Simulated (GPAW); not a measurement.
# Te2Mo in GPAW: convergence with k mesh

Aim: find how far k mesh must go before the results for Te2Mo settle, at PBE. This setting moves, with any that are tied to it; all else stays.

All numbers are computed with GPAW 26.7.0; they aren't measurements. Logs are shortened: lines on timing, memory, paths and dates and some standing lists are left out, and cuts for length are marked. The log counts tension as positive stress, the text compression.

## Step 1: The structure

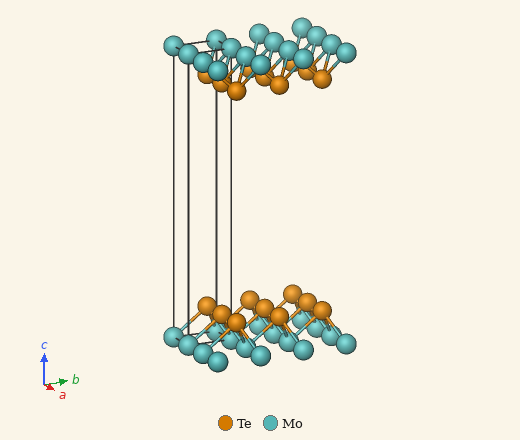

The structure, seen slightly off an axis (tellurium orange, molybdenum teal).

## Step 2: With k mesh 2 × 2 × 1

Input file run.py:

```python
from ase.dft.bandgap import bandgap
from ase.io import read, write
from ase.units import GPa
from gpaw import GPAW, PW

atoms = read('Te2Mo.xyz')

calc = GPAW(mode=PW(600),
            xc='PBE',
            kpts={'size': (2, 2, 1), 'gamma': True},
            occupations={'name': 'fermi-dirac', 'width': 0.05},
            nbands=25,
            convergence={'density': 1e-05, 'energy': 1e-05},
            maxiter=100,
            txt='gpaw.txt')
atoms.calc = calc
energy = atoms.get_potential_energy()
forces = atoms.get_forces()
stress = atoms.get_stress()
calc.write('gs.gpw')
write('result.traj', atoms)
print(f'Energy: {energy:.6f} eV')
print('Forces (eV/A):')
print(forces.round(4))
print('Stress (GPa):', (stress / GPa).round(3))
print('Fermi level:', round(calc.get_fermi_level(), 4), 'eV')
print(f'Gap: {bandgap(calc)[0]:.4f} eV, direct: {bandgap(calc, direct=True)[0]:.4f} eV')
```

Input file Te2Mo.xyz:

```xyz
3
Lattice="3.5602328140 0.0000000000 0.0000000000 -1.7801164070 3.0832520603 0.0000000000 0.0000000000 0.0000000000 17.5240578200" Properties=species:S:1:pos:R:3 pbc="T T T"
Te    -0.0000000002      2.0555013736      1.7899870002
Te    -0.0000000002      2.0555013736     15.7340708198
Mo     0.0000000000      0.0000000000      0.0000000000
```

Potentials or basis: GPAW PAW data sets (gpaw-data 1.2.1), pw.

Run with:

```sh
> OMP_NUM_THREADS=1 python run.py
```

gpaw.txt:

```text
__  _  _
 | _ |_)|_||  |
 |__||  | ||/\| - 26.7.0

Input parameters:
  mode=PW(ecut=600.0),
  convergence={'density': 1e-05, 'energy': 1e-05},
  kpts=MonkhorstPack(size=(2, 2, 1), gamma=True),
  maxiter=100,
  nbands=25,
  occupations=Occupations(name='fermi-dirac', width=0.05),
  xc=XC(name='PBE')

Diagonalizing LCAO Hamiltonian
Converting LCAO to pw mode

         Te

         Te

       Mo

Atoms  # Å, Bohr magnetons
|   | symbol |         x |        y |         z |    initial magnetic moments |
|---|--------|-----------|----------|-----------|-----------------------------|
| 0 |     Te | -0.000000 | 2.055501 |  1.789987 | ( 0.0000,  0.0000,  0.0000) |
| 1 |     Te | -0.000000 | 2.055501 | 15.734071 | ( 0.0000,  0.0000,  0.0000) |
| 2 |     Mo |  0.000000 | 0.000000 |  0.000000 | ( 0.0000,  0.0000,  0.0000) |

Unit cell  # Å
| periodic |         x |        y |         z |   lengths |     angles |
|----------|-----------|----------|-----------|-----------|------------|
|      yes |  3.560233 | 0.000000 |  0.000000 |  3.560233 |  90.000000 |
|      yes | -1.780116 | 3.083252 |  0.000000 |  3.560233 |  90.000000 |
|      yes |  0.000000 | 0.000000 | 17.524058 | 17.524058 | 120.000000 |

Number of symmetries: 12
Symmetry operations  # r_c * U_cc + t_c -> r_c
|    | kind |            matrix            |
|----|------|------------------------------|
|  0 |  σ   |  1, 1, 0,  0,-1, 0,  0, 0, 1 |
|  1 |  C2  |  1, 1, 0,  0,-1, 0,  0, 0,-1 |
|  2 |  E   |  1, 0, 0,  0, 1, 0,  0, 0, 1 |
|  3 |  σ   |  1, 0, 0,  0, 1, 0,  0, 0,-1 |
|  4 |  C3  |  0, 1, 0, -1,-1, 0,  0, 0, 1 |
|  5 |  S3  |  0, 1, 0, -1,-1, 0,  0, 0,-1 |
|  6 |  σ   |  0,-1, 0, -1, 0, 0,  0, 0, 1 |
|  7 |  C2  |  0,-1, 0, -1, 0, 0,  0, 0,-1 |
|  8 |  σ   | -1, 0, 0,  1, 1, 0,  0, 0, 1 |
|  9 |  C2  | -1, 0, 0,  1, 1, 0,  0, 0,-1 |
| 10 |  C3  | -1,-1, 0,  1, 0, 0,  0, 0, 1 |
| 11 |  S3  | -1,-1, 0,  1, 0, 0,  0, 0,-1 |

BZ-sampling:
  Number of BZ points: 4
  Number of IBZ points: 2

  Monkhorst-Pack size: [2, 2, 1]
  Monkhorst-Pack shift: [0.25, 0.25, 0.0]

K-points  # in reciprocal-cell coordinates
|   |                                coordinates |     weight |
|---|--------------------------------------------|------------|
| 0 | (  0.00000000,   0.00000000,   0.00000000) | 0.25000000 |
| 1 | (  0.50000000,   0.50000000,   0.00000000) | 0.75000000 |

Plane wave coefficients: 6456
Cutoff: 600.0 eV

Spin-components: 1 (collinear spins)
Bands:           25
Projectors:      16
Spin-degeneracy: 2
Datatype:        complex128

Parallelization:
  kpt:    1
  domain: 1
  band:   1

Density:
  Valence electrons: 26.0
  Components: 1
  Grid points: [ 21  21 100]
  Charge: 0.0  # |e|

Potential:
  Grid points: [ 21  21 100]

species:
  Te:
    name:    Tellurium
    Z:       52.0
    valence: 6
    core:    46
    charge:  0.0  # [|e|]
    compensation charges:
      type: gauss
      rc: 0.36  # [Å]
      lmax: 2
    cutoffs:
      filter: 2.09  # [Å]
      core: 3.17  # [Å]
    projectors
    | kind |    occ | energy [eV] | rcut [Å] |
    |------|--------|-------------|----------|
    |   5s |  2.000 |     -15.089 |    1.180 |
    |   5p |  4.000 |      -5.955 |    1.196 |
    |    s |        |      12.123 |    1.180 |
    |    p |        |      21.256 |    1.196 |
    |    d |        |       0.000 |    1.238 |

    Using partial waves for Te as LCAO basis

  Mo:
    name:    Molybdenum
    Z:       42.0
    valence: 14
    core:    28
    charge:  0.0  # [|e|]
    compensation charges:
      type: gauss
      rc: 0.38  # [Å]
      lmax: 2
    cutoffs:
      filter: 2.16  # [Å]
      core: 1.42  # [Å]
    projectors
    | kind |    occ | energy [eV] | rcut [Å] |
    |------|--------|-------------|----------|
    |   4s |  2.000 |     -64.307 |    1.238 |
    |   5s |  1.000 |      -4.084 |    1.238 |
    |   4p |  6.000 |     -38.491 |    1.296 |
    |   5p |  0.000 |      -1.044 |    1.296 |
    |   4d |  5.000 |      -3.754 |    1.296 |
    |    d |        |      23.458 |    1.296 |

    Using partial waves for Mo as LCAO basis

Reference energy: -479715.439499  # eV

eigensolver:
  PPCG
  Converge bands: occupied
  niter=2

density mixing:
  MSR1-Mixer
  Pratt-step length: 0.05
  Maximum mixing coefficient: 0.75
  Old densities: 10
  SVD Regularization: 0.005
  Good broyden scale: 1.0
  Trust region scale: 1.0
  Backstep threshold: 4.0
  History deletion threshold: 6.0
  Fourier metric: weight=20.0, sigma=0.015

occupation numbers:
  Fermi-Dirac:
    width: 0.0500  # eV

poisson solver:
  ecut: 4800.0  # eV

xc functional:
  name: PBE with 2 nearest neighbor stencil

convergence criteria:
[... 6 lines left out ...]
|iter     | |      energy | eigst |  dens |
|---------|-|-------------|-------|-------|
|iter:   1| |  -18.522554 | +0.27 |       |
|iter:   2| |  -18.348373 | -1.50 | -1.06 |
|iter:   3| |  -17.902883 | -1.55 | -1.10 |
|iter:   4| |  -17.837559 | -1.84 | -1.43 |
|iter:   5| |  -17.832977 | -2.67 | -1.79 |
|iter:   6| |  -17.829610 | -3.19 | -2.04 |
|iter:   7| |  -17.829715 | -4.43 | -2.76 |
|iter:   8| |  -17.829721c| -5.44 | -3.58 |
|iter:   9| |  -17.829722c| -6.37 | -4.15 |
|iter:  10| |  -17.829722c| -7.24 | -4.88 |
|iter:  11| |  -17.829722c| -7.69c| -5.33c|

Converged in 11 steps
Energy contributions relative to reference atoms: (reference = -479715.439499)

Energy contributions:
  Kinetic:           6.356592
  Coulomb:          -9.747738
  Zero:             -0.069271
  External:          0.000000
  Xc:              -14.369305
  Entropy:          -0.000000
  Spinorbit:         0.000000
  ----------------------------
  Free energy:     -17.829722
  Extrapolated:    -17.829722

dipole moment: (-12.326244, -8.165378, -65.142642)  # |e|*Ang

Fermi level: 0.494
Eigenvalues  # (at kpt = [0.000, 0.000, 0.000])
| band index |      eig [eV] | occ [0-2] |
|------------|---------------|-----------|
|          0 |       -60.605 |     2.000 |
|        ... |               |           |
|          5 |       -11.587 |     2.000 |
|          6 |        -4.906 |     2.000 |
|          7 |        -1.740 |     2.000 |
|          8 |        -1.740 |     2.000 |
|          9 |        -1.613 |     2.000 |
|         10 |        -0.836 |     2.000 |
[... 8 lines left out ...]
|         19 |         5.609 |     0.000 |
|         20 |         6.287 |     0.000 |
|        ... |               |           |
|         24 |         9.167 |     0.000 |

Gap: 1.600 eV
Transition (v -> c):
  (s=0, k=0, n=12, [0.00, 0.00, 0.00]) -> (s=0, k=1, n=13, [0.50, 0.50, 0.00])
Direct/indirect transitions are different
Direct gap: 1.727 eV
Transition at: (s=0, k=1, n=12, [0.50, 0.50, 0.00])

Forces  # eV/Ang
|        x |        y |        z |
|----------|----------|----------|
| -0.00000 | -0.00000 |  0.33623 |  # Te   0
|  0.00000 |  0.00000 | -0.33623 |  # Te   1
|  0.00000 |  0.00000 |  0.00000 |  # Mo   2

Stress tensor  # eV/Ang^3
|         x |         y |         z |
|-----------|-----------|-----------|
| -0.000322 |  0.000000 |  0.000000 |
|  0.000000 | -0.000322 |  0.000000 |
|  0.000000 |  0.000000 | -0.006203 |

# Writing to gs.gpw (mode='')
```

It took 8.4 s on 1 thread of Arm Neoverse V2, shared host; peak memory 0.21 GiB.

What came out:

```
Free energy            : -17.8297 eV
Largest force          : 0.336 eV/Å
Band gap on the k mesh : 1.60 eV, indirect (least direct gap 1.73 eV)
```

## Step 3: With k mesh 3 × 3 × 1

run.py: that of step 2 with these lines changed.

```diff
@@ -9,3 +9,3 @@
             xc='PBE',
-            kpts={'size': (2, 2, 1), 'gamma': True},
+            kpts={'size': (3, 3, 1), 'gamma': True},
             occupations={'name': 'fermi-dirac', 'width': 0.05},
```

Te2Mo.xyz is that of step 2.

Potentials or basis: GPAW PAW data sets (gpaw-data 1.2.1), pw.

Run with:

```sh
> OMP_NUM_THREADS=1 python run.py
```

Wall time 11 s (1 thread of Arm Neoverse V2, shared host); peak memory 0.21 GiB.

What came out:

- Free energy: -18.6431 eV
- Largest force: 0.026 eV/Å
- Band gap on the k mesh: 0.99 eV, direct

## Step 4: With k mesh 4 × 4 × 1

run.py: that of step 3 with these lines changed.

```diff
@@ -9,3 +9,3 @@
             xc='PBE',
-            kpts={'size': (3, 3, 1), 'gamma': True},
+            kpts={'size': (4, 4, 1), 'gamma': True},
             occupations={'name': 'fermi-dirac', 'width': 0.05},
```

Te2Mo.xyz is that of step 3.

Run with:

```sh
> OMP_NUM_THREADS=1 python run.py
```

Wall time 14 s (1 thread of Arm Neoverse V2, shared host); peak memory 0.21 GiB.

What came out:

```yaml
Free_energy: -18.5681 eV
Largest_force: 0.153 eV/Å
Band_gap_on_the_k_mesh: 1.69 eV, indirect (least direct gap 1.72 eV)
```

## Step 5: With k mesh 5 × 5 × 1

run.py: that of step 4 with these lines changed.

```diff
@@ -9,3 +9,3 @@
             xc='PBE',
-            kpts={'size': (4, 4, 1), 'gamma': True},
+            kpts={'size': (5, 5, 1), 'gamma': True},
             occupations={'name': 'fermi-dirac', 'width': 0.05},
```

Te2Mo.xyz is that of step 4.

Run with:

```sh
> OMP_NUM_THREADS=1 python run.py
```

Wall time 16 s (1 thread of Arm Neoverse V2, shared host); peak memory 0.22 GiB.

The run converged. Its results:

| Quantity | Value |
| --- | --- |
| Free energy | -18.5171 eV |
| Largest force | 0.140 eV/Å |
| Band gap on the k mesh | 1.43 eV, direct |

## Step 6: With k mesh 6 × 6 × 1

run.py: that of step 5 with these lines changed.

```diff
@@ -9,3 +9,3 @@
             xc='PBE',
-            kpts={'size': (5, 5, 1), 'gamma': True},
+            kpts={'size': (6, 6, 1), 'gamma': True},
             occupations={'name': 'fermi-dirac', 'width': 0.05},
```

Te2Mo.xyz is that of step 5.

Potentials or basis: GPAW PAW data sets (gpaw-data 1.2.1), pw.

Run with:

```sh
> OMP_NUM_THREADS=1 python run.py
```

It took 22 s on 1 thread of Arm Neoverse V2, shared host; peak memory 0.22 GiB.

It converged, with:

```yaml
Free_energy: -18.5201 eV
Largest_force: 0.149 eV/Å
Band_gap_on_the_k_mesh: 1.04 eV, direct
```

## Step 7: With k mesh 7 × 7 × 2

run.py: that of step 6 with these lines changed.

```diff
@@ -9,3 +9,3 @@
             xc='PBE',
-            kpts={'size': (6, 6, 1), 'gamma': True},
+            kpts={'size': (7, 7, 2), 'gamma': True},
             occupations={'name': 'fermi-dirac', 'width': 0.05},
```

Te2Mo.xyz is that of step 6.

Run with:

```sh
> OMP_NUM_THREADS=1 python run.py
```

Wall time 45 s (1 thread of Arm Neoverse V2, shared host); peak memory 0.26 GiB.

It converged, with:

| Property | Result |
| --- | --- |
| Free energy | -18.5215 eV |
| Largest force | 0.143 eV/Å |
| Band gap on the k mesh | 1.37 eV, direct |

## Step 8: With k mesh 8 × 8 × 2

run.py: that of step 7 with these lines changed.

```diff
@@ -9,3 +9,3 @@
             xc='PBE',
-            kpts={'size': (7, 7, 2), 'gamma': True},
+            kpts={'size': (8, 8, 2), 'gamma': True},
             occupations={'name': 'fermi-dirac', 'width': 0.05},
```

Te2Mo.xyz is that of step 7.

Run with:

```sh
> OMP_NUM_THREADS=1 python run.py
```

Wall time 56 s (1 thread of Arm Neoverse V2, shared host); peak memory 0.28 GiB.

The run converged. Its results:

```yaml
Free_energy: -18.5217 eV
Largest_force: 0.143 eV/Å
Band_gap_on_the_k_mesh: 1.25 eV, direct
```

## Step 9: With k mesh 9 × 9 × 2

run.py: that of step 8 with these lines changed.

```diff
@@ -9,3 +9,3 @@
             xc='PBE',
-            kpts={'size': (8, 8, 2), 'gamma': True},
+            kpts={'size': (9, 9, 2), 'gamma': True},
             occupations={'name': 'fermi-dirac', 'width': 0.05},
```

Te2Mo.xyz is that of step 8.

Potentials or basis: GPAW PAW data sets (gpaw-data 1.2.1), pw.

Run with:

```sh
> OMP_NUM_THREADS=1 python run.py
```

It took 66 s on 1 thread of Arm Neoverse V2, shared host; peak memory 0.29 GiB.

The run converged. Its results:

```
Free energy            : -18.5219 eV
Largest force          : 0.144 eV/Å
Band gap on the k mesh : 1.04 eV, direct
```

## Step 10: With k mesh 12 × 12 × 2

run.py: that of step 9 with these lines changed.

```diff
@@ -9,3 +9,3 @@
             xc='PBE',
-            kpts={'size': (9, 9, 2), 'gamma': True},
+            kpts={'size': (12, 12, 2), 'gamma': True},
             occupations={'name': 'fermi-dirac', 'width': 0.05},
```

Te2Mo.xyz is that of step 9.

Run with:

```sh
> OMP_NUM_THREADS=1 python run.py
```

Wall time 1.7 min (1 thread of Arm Neoverse V2, shared host); peak memory 0.35 GiB.

The run converged. Its results:

| Item | Value |
| --- | --- |
| Free energy | -18.5220 eV |
| Largest force | 0.143 eV/Å |
| Band gap on the k mesh | 1.04 eV, direct |

## Step 11: The series at a glance

```csv
k mesh,"energy less the tightest run, at zero smearing (meV/atom)",largest force (eV/Å),gap on the mesh (eV),SCF cycles,CPU time (s),peak memory (GiB)
2 × 2 × 1,230.74,0.336,1.600,11,8.4,0.21
3 × 3 × 1,-40.38,0.026,0.985,11,11,0.21
4 × 4 × 1,-15.40,0.153,1.688,11,14,0.21
5 × 5 × 1,1.61,0.140,1.432,11,16,0.22
6 × 6 × 1,0.63,0.149,1.036,11,22,0.22
7 × 7 × 2,0.14,0.143,1.367,11,45,0.26
8 × 8 × 2,0.08,0.143,1.246,11,56,0.28
9 × 9 × 2,0.00,0.144,1.038,11,66,0.29
12 × 12 × 2,0.00,0.143,1.038,11,100,0.35
```

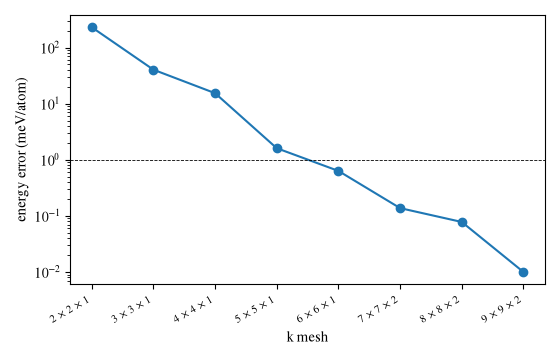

Size of the energy error against the tightest run, which is left out; errors under 0.01 meV/atom are drawn at 0.01, and the dashed line marks 1 meV/atom.

Against the tightest run, the energy stays within 1 meV/atom from 6 × 6 × 1 on; the largest force stays within 0.005 eV/Å from 7 × 7 × 2 on; the gap on the mesh stays within 0.01 eV from 9 × 9 × 2 on. Meshes of other sizes hit other points, so gaps and Fermi surfaces needn't settle smoothly. The tightest run that finished is the yardstick and may itself not be fully converged.

Caveats: spin-orbit coupling is left out, which moves the levels of the heavy elements.
